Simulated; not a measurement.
A Fermi-surface calculation for Ce (space group Cmcm, No. 63).

Input file:

```yaml
crystal:
  lattice:
    - [1.57511469, -3.08629385, 0.0]
    - [1.57511469, 3.08629385, 0.0]
    - [0.0, 0.0, 5.2209821]
  atoms:
    - { symbol: Ce, position: [0.90314672, 0.09685328, 0.75] }
    - { symbol: Ce, position: [0.09685328, 0.90314672, 0.25] }
basis:
  ecutwfc: 420
kpoints:
  mp_grid: { grid: [14, 14, 8] }
hamiltonian:
  xc: lda
scf:
  occupations: { method: gaussian, width: 0.05 }
output:
  forces: true
  eigenvalues: true
  eigenstates:
    nscf_kmesh: { grid: [22, 22, 12] }
    top_band: c6
    de_dk: true
    localisation: false
  stress: true
checkpoint:
  write: ck
  compress: false
  write_wavefunctions: false
  write_every: 100000
```

Command:

```sh
dft run input.yaml --threads 1 --pin off --max-ram 3072MiB --backend cpu --events-out ev --progress --plain --runs-dir out
```

Output:

```
Warning: RAYON_NUM_THREADS=1 ignored (pool sized by the plan → 1); use --threads N
band count auto-derived: 31 (N_el = 24.0; filled up to band 12; 16 by the electrons, moments and atoms)
Engine: dft, aarch64-unknown-linux-gnu
Pseudopotentials: kind: paw
Pseudopotential: Ce, paw, valence charge 12, recommended cutoff 420 eV (normal), Ce.paw
Functional definition: SPW92
  exchange = slater_x
  correlation = pw_c
Crystal: 2 atoms, lattice volume = 50.761 Å³
Basis set: ecut = 420 eV, 1011 PW (Γ)
Bands: 31, of which v1, the nominal top of the filled ones, is band 12 counted from 1 (11 counted from 0)
Symmetry: 8 space group operations
Space group: Cmcm (ITA 63), of the structure as read, at distance tolerance 3.7e-5 Å
k-points: 285 of 1568
Non-local potential: Ce, projectors of the file, l = 0: 3, l = 1: 2, l = 2: 2, l = 3: 3
PAW form: soft (Blöchl's): semilocal exchange-correlation on the pseudo side does not see the compensation charge
PAW frozen core: Ce, regenerated for the run's functional, and the local potential with it (the file was generated under x = pbe(κ = 0.804, μ = 0.2195149727645171), c = pbe(β = 0.06672455060314922))
PAW one-centre angular grid: Ce, 590 points (default); XC on 64 Gauss nodes
Initial density: superposition of atomic densities (neutral atoms: chi_scale 0, normalization atom), corrected by the library's trained network
Initial wavefunctions: pseudopotential atomic-orbital guess
Functional: x = slater, c = lda
SCF iter   1: F=—  HF=-12795.213779 eV  |F-HF|=—  |Δ(HF+E_count)|=         —  Δρ=1.14e-2  dr2=4.04e-2  ethr=1.77e-3  ⟨swp⟩=6.0  Hψ=43598  notcnv=0  defer=9
SCF iter   2: F=—  HF=-12795.208875 eV  |F-HF|=—  |Δ(HF+E_count)|=   4.90e-3  Δρ=5.90e-3  dr2=1.14e-2  ethr=1.68e-4  ⟨swp⟩=2.0  Hψ=13156  notcnv=0  defer=2165
SCF iter   3: F=—  HF=-12795.207253 eV  |F-HF|=—  |Δ(HF+E_count)|=   1.62e-3  Δρ=8.52e-4  dr2=2.35e-4  ethr=4.77e-5  ⟨swp⟩=2.3  Hψ=9256  notcnv=0  defer=2165
SCF iter   4: F=—  HF=-12795.207158 eV  |F-HF|=—  |Δ(HF+E_count)|=   9.50e-5  Δρ=2.56e-4  dr2=3.99e-5  ethr=9.78e-7  ⟨swp⟩=2.1  Hψ=8584  notcnv=0  defer=2165
SCF iter   5: F=—  HF=-12795.207148 eV  |F-HF|=—  |Δ(HF+E_count)|=   9.54e-6  Δρ=6.52e-5  dr2=1.86e-6  ethr=1.66e-7  ⟨swp⟩=2.4  Hψ=7923  notcnv=0  defer=2165
SCF iter   6: F=—  HF=-12795.207150 eV  |F-HF|=—  |Δ(HF+E_count)|=   2.00e-6  Δρ=2.19e-5  dr2=1.14e-7  ethr=7.76e-9  ⟨swp⟩=2.4  Hψ=9663  notcnv=0  defer=2426
SCF iter   7: F=—  HF=-12795.207150 eV  |F-HF|=—  |Δ(HF+E_count)|=   6.11e-8  Δρ=6.03e-6  dr2=1.28e-8  ethr=4.74e-10  ⟨swp⟩=2.1  Hψ=9229  notcnv=0  defer=2488
SCF iter   8: F=—  HF=-12795.207150 eV  |F-HF|=—  |Δ(HF+E_count)|=   4.09e-9  Δρ=1.58e-6  dr2=9.51e-10  ethr=5.34e-11  ⟨swp⟩=2.6  Hψ=9115  notcnv=0  defer=2508
SCF iter   9: F=—  HF=-12795.207150 eV  |F-HF|=—  |Δ(HF+E_count)|=  2.00e-11  Δρ=2.57e-7  dr2=3.11e-11  ethr=3.96e-12  ⟨swp⟩=2.0  Hψ=7927  notcnv=0  defer=2517
SCF iter  10: F=-12795.207150 eV  HF=-12795.207150 eV  |F-HF|=7.28e-12  |Δ(HF+E_count)|=  9.09e-12  Δρ=3.33e-8  dr2=5.41e-13  ethr=1.00e-12  ⟨swp⟩=10.8  Hψ=45330  notcnv=0
SCF 1 converged in 10 iterations: F = -12795.207150 eV  dr2 = 5.41e-13
  greatest PAW one-centre occupation: 0.981 electrons in one spin orbital (limit 2), on the Ce atom at site 1 (counted from 0), in its partial waves of l = 0
NSCF: frozen V_eff on 931 k-points
SCF converged after 10 iterations
Free energy (F): -12795.207150 eV
Harris-Foulkes:  -12795.207150 eV  (|F-HF|=7.28e-12)
Internal energy: -12795.201005 eV  (E = F + TS)
E sigma→0 (E₀):  -12795.204078 eV
Entropy (-TS):   -0.006145 eV (-3.073 meV/atom)
Fermi energy:    16.635759 eV
--- Per-component energies (eV) ---
  E_band       = 51.186745
  E_kinetic    = 751.978570
  E_local      = -601.730348  (includes V_loc(G=0)·N_el)
  E_nonlocal   = -73.550300
  E_hartree    = 205.933110
  E_xc         = -446.550920
  E_vxc        = -499.205742  (∫ρ·V_xc dr)
  E_paw        = -10605.482623  (= ΣΔE_a)
  E_vpaw       = 61.828343  (= ΣTr[D̂ρ^β])
  E_aug_tail   = 0.000000  (compensation charges beyond the density's cutoff)
  E_ewald      = -2026.669195
  E_core_change = 0.870700  (= ΣΔE_core)
  E_smearing   = -0.006145  (= −TS)
  E_closure    = 0.000000  (closes the sum)
  Σ components = -12795.207150   (vs F -12795.207150, Δ=0.00e0)
--- Forces (eV/Å), atoms counted from 1 ---
  atom   1  Ce     0.00000000     0.01318950    -0.00000000
  atom   2  Ce    -0.00000000    -0.01318950     0.00000000
  max |Σ_I F_I| component: 6.94e-18 eV/Å
--- Stress (GPa, compression-positive) ---
       -5.332621       0.000000       0.000000
        0.000000      -4.582157      -0.000000
        0.000000      -0.000000      -5.468174
  P = ⅓ Tr σ = -5.1277 GPa (-51.277 kbar)
--- Band table (eV; the first three rows and the last of 285) ---
  k-point 0: bands = ["-18.1846", "-17.2725", "-2.6992", "0.1465", "0.7541", "0.8143", "1.1767", "1.5618", "14.0113", "14.8348", "16.4880", "16.6662", "16.6772", "16.6961", "16.9293", "17.3407", "17.3595", "17.4044", "17.4160", "17.5146", "17.6623", "17.7484", "17.8707", "17.8851", "17.9080", "18.1389", "19.7101", "19.7655", "20.1329", "20.8012", "21.4280"]
  k-point 1: bands = ["-18.1536", "-17.3117", "-2.5729", "0.1227", "0.7469", "0.8278", "1.1626", "1.4113", "14.1664", "14.8185", "16.5292", "16.6348", "16.6558", "16.7243", "16.9723", "17.3158", "17.3181", "17.4209", "17.4847", "17.4945", "17.7082", "17.7460", "17.8701", "17.8728", "17.8941", "18.1340", "19.5724", "19.8572", "19.9697", "20.6084", "21.8411"]
  k-point 2: bands = ["-18.0641", "-17.4210", "-2.2099", "0.0001", "0.7278", "0.8663", "1.0624", "1.1226", "14.5066", "14.7937", "16.5259", "16.6246", "16.6885", "16.7655", "17.1037", "17.2730", "17.2793", "17.4554", "17.4897", "17.6013", "17.7728", "17.7784", "17.7862", "17.8692", "17.9323", "18.1565", "19.1863", "19.4613", "20.1755", "20.6423", "21.7126"]
  k-point 284: bands = ["-17.5030", "-17.5030", "-2.1800", "-2.1800", "0.4879", "0.4879", "0.6824", "0.6824", "14.5498", "14.5498", "15.5760", "15.5760", "17.2336", "17.2336", "17.3315", "17.3315", "17.4959", "17.4959", "17.5087", "17.5087", "17.5591", "17.5591", "17.7267", "17.7267", "17.7476", "17.7476", "21.8300", "21.8300", "22.5839", "22.5839", "24.8713"]
--- Fermi surface from the table of eigenstates, both spin states counted (twice the sheets' area in a run without spin) ---
  How far the three rows differ hints at the mesh's error and does not bound it.
  reading                E - E_F (eV)   area (Å⁻²)  resistivity times mean free path along x, y, z (Ω·m²), under one mean free path over the surface
  by tetrahedra                0.0068       36.216  1.0586e-15  7.1250e-16  8.2933e-16
  by the states' slopes        0.0072       40.811  8.8333e-16  6.7942e-16  7.1384e-16
  on every second point        0.0072       29.416  1.3250e-15  8.0199e-16  1.1299e-15
```

Method: DFT LDA, scalar-relativistic, plane waves, PAW; levels and slopes on a dense k mesh at the converged density. No spin polarisation. k mesh for the levels: 22×22×12. Unrelaxed database geometry (residual pressure −5 GPa). The cell comes from a database of computed structures, not from a measurement.

Four bands cross the Fermi level; this is a three-dimensional metal. The density of states at the Fermi level is 5.6 states/eV per primitive cell. The intraband plasma frequencies along the cartesian axes x, y and z of the cell as given are 3.4, 4.2 and 3.6 eV.

Band 11: two hole pockets on the Y–C₀ line (each 0.53 % of the zone) and specks under 0.04 % of the zone, which the mesh doesn't resolve and which may come from the interpolation; mean Fermi speed 4.6 × 10⁵ m/s.
Band 12: one hole pocket centred at Y (13 % of the zone), two hole pockets centred at S (each 0.89 % of the zone) and specks under 0.04 % of the zone, which the mesh doesn't resolve and which may come from the interpolation; mean Fermi speed 2.9 × 10⁵ m/s.
Band 13: one electron pocket in a ring or shell around Γ (15 % of the zone).
Band 14: two electron pockets on the Σ₀–Γ line, no more than about three mesh steps wide (each 0.12 % of the zone) and specks under 0.04 % of the zone, which the mesh doesn't resolve and which may come from the interpolation; mean Fermi speed 1.4 × 10⁵ m/s.
A pocket cut by a face of the zone is counted once with the part on the opposite face.

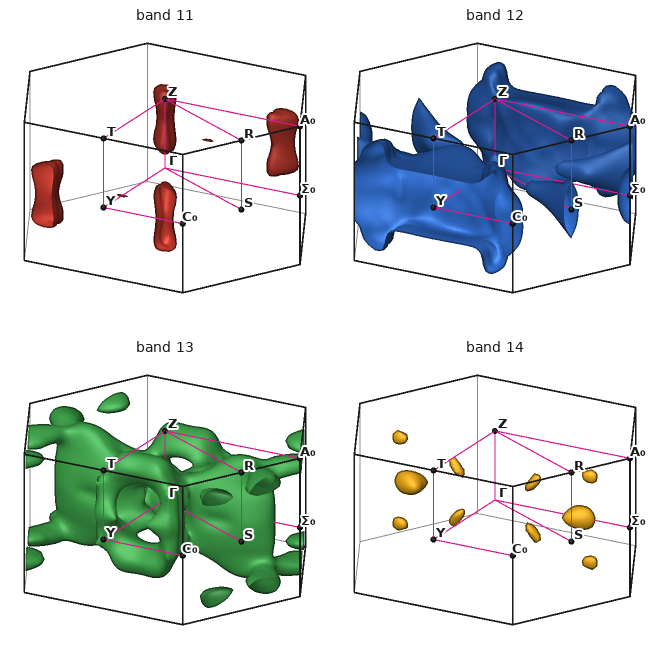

Each panel holds one band. The brighter face of a sheet looks towards empty states.

The f electrons are treated as band states by a semilocal functional, which places them too near the Fermi level in most such compounds. Spin-orbit coupling is left out; with Ce it can split, shift or remove sheets. The mesh is coarse (steps of 0.10 Å⁻¹). Necks and pockets thinner than about two mesh steps aren't resolved, so separate pockets may in truth be joined.

The run (self-consistency and the dense mesh) took 59 s on 1 thread of Arm Neoverse V2, with other jobs on the host, peak memory 0.64 GiB.
